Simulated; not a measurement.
Al$_{9}$Ga$_{8}$N$_{15}$ (cell with a defect)

The calculation's input:

```
crystal:
  lattice:
    - [-6.3365469572, 0.0, -4.4631407452]
    - [6.3365469572, 0.0, -4.4631407452]
    - [0.0, -6.3365469572, 4.4631407452]
  atoms:
    - { symbol: Al, position: [1.0, 0.75, 0.25] }
    - { symbol: Al, position: [0.25, 0.0, 0.75] }
    - { symbol: Al, position: [0.25, 0.5, 0.25] }
    - { symbol: Al, position: [0.75, 0.0, 0.25] }
    - { symbol: Al, position: [1.0, 0.25, 0.75] }
    - { symbol: Al, position: [0.5, 0.75, 0.75] }
    - { symbol: Al, position: [0.5, 0.25, 0.25] }
    - { symbol: Al, position: [0.75, 0.5, 0.75] }
    - { symbol: Ga, position: [0.75, 0.75, 0.5] }
    - { symbol: Ga, position: [0.0, 0.0, 0.0] }
    - { symbol: Ga, position: [0.0, 0.5, 0.5] }
    - { symbol: Ga, position: [0.5, 0.0, 0.5] }
    - { symbol: Ga, position: [0.75, 0.25, 0.0] }
    - { symbol: Ga, position: [0.25, 0.75, 0.0] }
    - { symbol: Ga, position: [0.25, 0.25, 0.5] }
    - { symbol: Ga, position: [0.5, 0.5, 0.0] }
    - { symbol: Al, position: [0.0058625417, 0.7558625417, 0.5] }
    - { symbol: "N", position: [0.2558625417, 0.0058625417, 0.0] }
    - { symbol: "N", position: [0.2558625417, 0.5058625417, 0.5] }
    - { symbol: "N", position: [0.7558625417, 0.0058625417, 0.5] }
    - { symbol: "N", position: [0.0058625417, 0.2558625417, 0.0] }
    - { symbol: "N", position: [0.5058625417, 0.7558625417, 0.0] }
    - { symbol: "N", position: [0.5058625417, 0.2558625417, 0.5] }
    - { symbol: "N", position: [0.7558625417, 0.5058625417, 0.0] }
    - { symbol: "N", position: [0.9941374583, 0.9941374583, 0.25] }
    - { symbol: "N", position: [0.2441374583, 0.2441374583, 0.75] }
    - { symbol: "N", position: [0.2441374583, 0.7441374583, 0.25] }
    - { symbol: "N", position: [0.7441374583, 0.2441374583, 0.25] }
    - { symbol: "N", position: [0.9941374583, 0.4941374583, 0.75] }
    - { symbol: "N", position: [0.4941374583, 0.9941374583, 0.75] }
    - { symbol: "N", position: [0.4941374583, 0.4941374583, 0.25] }
    - { symbol: "N", position: [0.7441374583, 0.7441374583, 0.75] }
  host:
    lattice:
      - [3.1682734786, 0.0, 0.0]
      - [0.0, 3.1682734786, 0.0]
      - [0.0, 0.0, 4.4631407452]
    atoms:
      - { symbol: Al, position: [0.5, 0.5, 0.5] }
      - { symbol: Ga, position: [0.0, 0.0, 0.0] }
      - { symbol: "N", position: [0.5, 0.0, 0.7382749166] }
      - { symbol: "N", position: [0.0, 0.5, 0.2617250834] }
basis:
  ecutwfc: 420
  xc_grid: 2
kpoints:
  mp_grid: { grid: [2, 2, 2], shift: [0.5, 0.5, 0.5] }
hamiltonian:
  xc: pbe
scf:
  occupations: { method: gaussian, width: 0.01 }
output:
  forces: true
  stress: false
  eigenvalues: true
  charged_corrections:
    defect_position: [0.00586254, 0.75586254, 0.5]
    epsilon: [[9.6244, 0.0, 0.0], [0.0, 9.6244, 0.0], [0.0, 0.0, 9.6691]]
  write_density: true
  write_potential: true
  elf: true
  volumetric_format: npy
relax:
  adjacent_minimum: "off"
  f_tol: 0.025
  max_steps: 45
```

Command:

```sh
dft run input.yaml --threads 4 --pin off --max-ram 10240MiB --backend cpu --events-out ev --progress --plain --runs-dir out
```

The fields are those of the run's last geometry, not of the input's.

Theory: DFT PBE, scalar-relativistic, plane waves, PAW.

What will maps of the valence pseudo-density and electron localisation function show?

Answer. Al–N (1.85 Å): ρ at the midpoint is about 0.75 e/Å³; the ELF peaks at about 0.90 between the atoms (a shared but strongly polarised pair).
Ga–N (1.92 Å): ρ at the midpoint is about 0.78 e/Å³; the ELF peaks at about 0.85 in the valence shell of N, 0.6 Å from its nucleus, and is about 0.50 at the midpoint.
Al–Al (2.36 Å): ρ at the midpoint is about 0.34 e/Å³; the ELF peaks at about 0.90 between the atoms, as expected for a covalent bond.
Al–N (1.87 Å): ρ is about 0.71 e/Å³ halfway; the ELF peaks at about 0.90 between the atoms, as expected for a polar covalent bond.

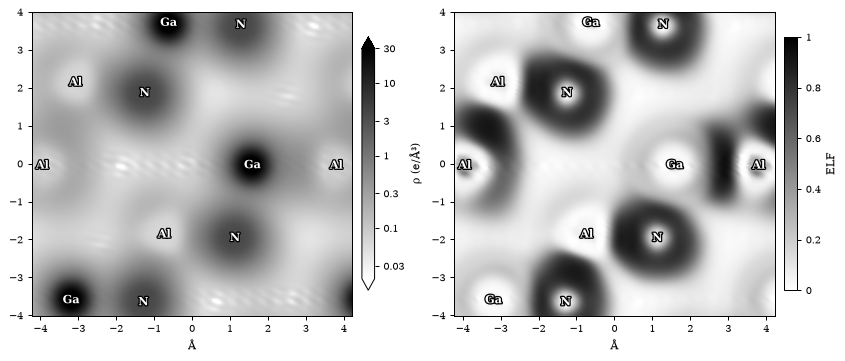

Computed valence pseudo-density and electron localisation function on the (011̄) plane of the calculation cell, in this order. 

In a PAW calculation such maps are meaningful between the atoms, not at the nuclei.

Run time: a run of the PBE relaxation behind this (32 atoms in its input) took 91 s (wall time) on 4 threads of Arm Neoverse V1, with a peak memory of 0.91 GiB. The machine was shared, so the time is rough. The program was a development build.
